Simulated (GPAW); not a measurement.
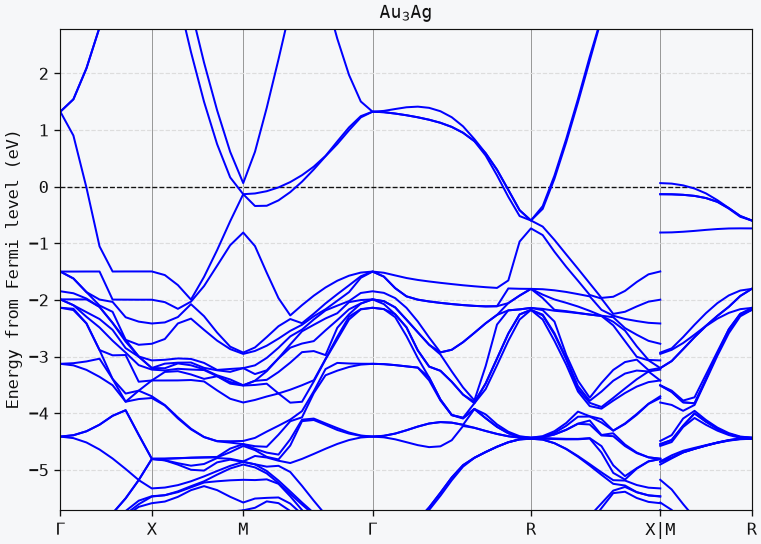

Band structure. Energies are counted from the Fermi level.

**What lattice type does the k path imply?**

A simple cubic lattice: the path Γ–X–M–Γ–R–X|M–R runs through the special points of its Brillouin zone.

System: Au3Ag, space group Pm-3m (No. 221), 4 atoms in the cell; cubic a = 4.122 Å.

Level of theory: PBEsol, PAW data sets generated in the run's folder for this functional, no spin polarisation, no spin-orbit coupling, 7×7×7 k mesh, 600 eV cutoff, Fermi-Dirac smearing of 0.05 eV; code GPAW.

**Does this material conduct, going by its bands?**

A metal: 3 bands cross the Fermi level along this path.

**Which levels at M lie nearest to the Fermi level?**

At M the nearest levels lie 0.13 eV below and 0.06 eV above the Fermi level.

**On which lines of the path do bands cross the Fermi level?**

Bands cross the Fermi level on every line of the path.

Spin-orbit coupling is left out, which matters for Au. The cell is at −4 GPa in this functional. The cell comes from a database of computed structures, and whether it is the stable form of this composition wasn't checked. Bands are joined in order of energy, so crossings between the computed points show as kinks or gaps.

The PBEsol band structure behind this (4 atoms in its input) took 88 s of wall time on one thread of Intel Xeon Platinum 8488C (Sapphire Rapids). The host was shared, so the time is rough.
